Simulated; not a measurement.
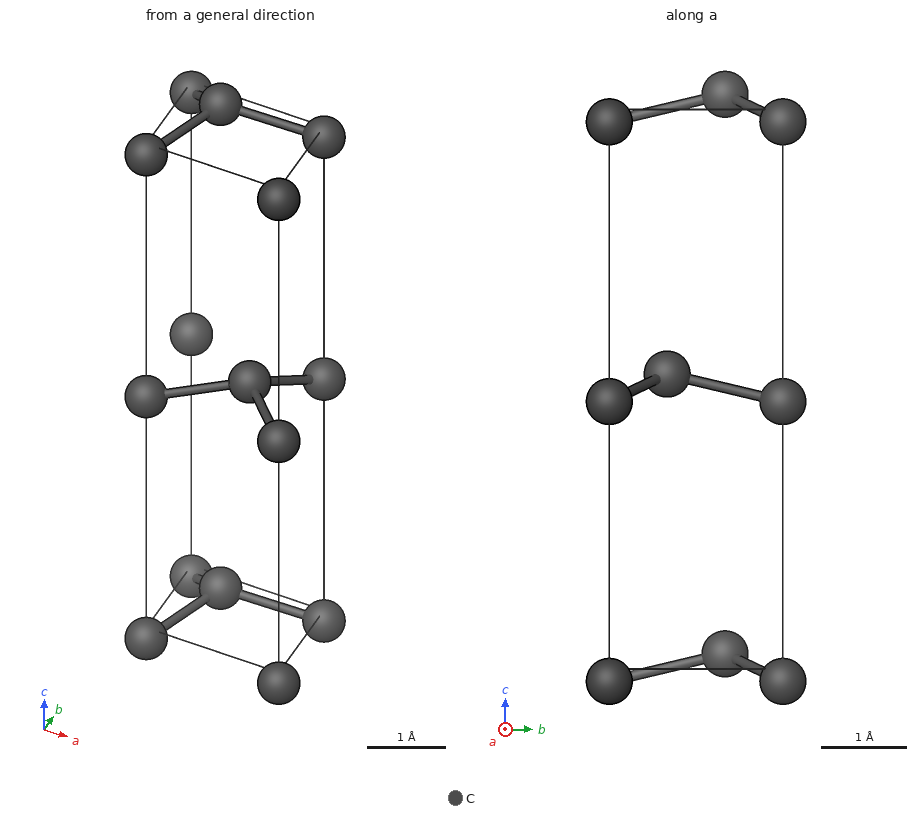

Crystal structure, ball-and-stick style, seen from a general direction and along the a axis. The edges of the conventional unit cell are marked.

The box has a = 2.386 Å, b = 2.386 Å, c = 6.661 Å, α = 90.00°, β = 90.00°, γ = 120.00°.

The composition is C.

Q: State the space group and its number.

A: P6_3mc (No. 186), with C on 2a and C on 2b.

Q: Which atoms are bonded to C?

A: Three C at about 1.4 Å.

Q: Is the bonded network molecular, chain-like, layered or three-dimensional?

A: The contacts within bonding distance build C layers parallel to (001).

Provenance: a structure as deposited in the Crystallography Open Database. The cell was then strained or its atoms displaced on purpose. The program was used for an electronic-structure calculation on it.

At this level of theory the cell isn't at rest (compressed, at 23 GPa and forces up to 5.5 eV/Å), so its distances can differ from those at equilibrium, the more so the softer the solid.

Run time: the PBE single point behind this (4 atoms in its input) took 7.8 s (wall time) on one thread (processor not recorded). Launch command: `dft run input.yaml --threads 1 --pin off --max-ram 1331MiB --backend cpu --events-out ev --progress --plain --runs-dir out`. The program was a development build.
